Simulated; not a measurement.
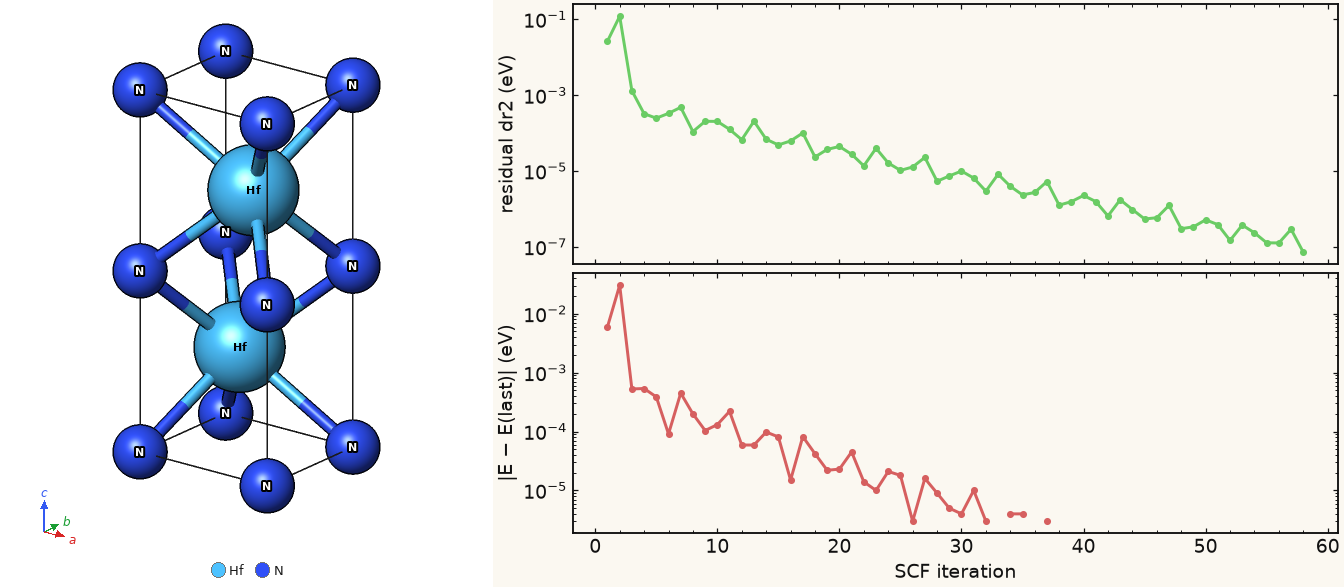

Beside the plot: the structure in its conventional cell.

The plot shows the SCF iterations of a calculation: density residual dr2, distance of the Harris–Foulkes energy from its last value. Energy differences below 3 × 10⁻⁶ eV aren't drawn. The starting density is a sum of atomic densities corrected by a trained network.

HfN (4 atoms in the cell), run with an electronic-structure code.

```
crystal:
  lattice:
    - [3.1277073043, 0.0, 0.0]
    - [-1.5638536522, 2.7086739811, 0.0]
    - [0.0, 0.0, 5.3909359289]
  atoms:
    - { symbol: Hf, position: [0.6666666667, 0.3333333333, 0.75] }
    - { symbol: Hf, position: [0.3333333333, 0.6666666667, 0.25] }
    - { symbol: "N", position: [0.0, 0.0, 0.0] }
    - { symbol: "N", position: [0.0, 0.0, 0.5] }
basis:
  ecutwfc: 420
kpoints:
  mp_grid: { grid: [18, 18, 8] }
hamiltonian:
  xc: pbesol
scf:
  occupations: { method: gaussian, width: 0.1 }
  mixing: { algorithm: broyden, beta: 1.0, ndim: 1, preconditioner: none }
  max_iter: 80
output:
  forces: true
  eigenvalues: true
  stress: true
```

Run as:
```bash
dft run input.yaml --threads 1 --pin off --max-ram 3072MiB --backend cpu --events-out ev --progress --plain --runs-dir out
```

Q: How did this run end?

A: It did not finish: the time limit cut it off after 58 iterations. The residual comes down slowly and unevenly, and has reached only 7 × 10⁻⁸ when the run stops.

Q: What lies behind the failure?

A: The input holds a fault, mixing far too strong: scf.mixing set to {"algorithm": "Broyden mixing", "beta": 1.0, "ndim": 1, "preconditioner": "none"}. The plot doesn't show it to be the cause; the time allowed was short.
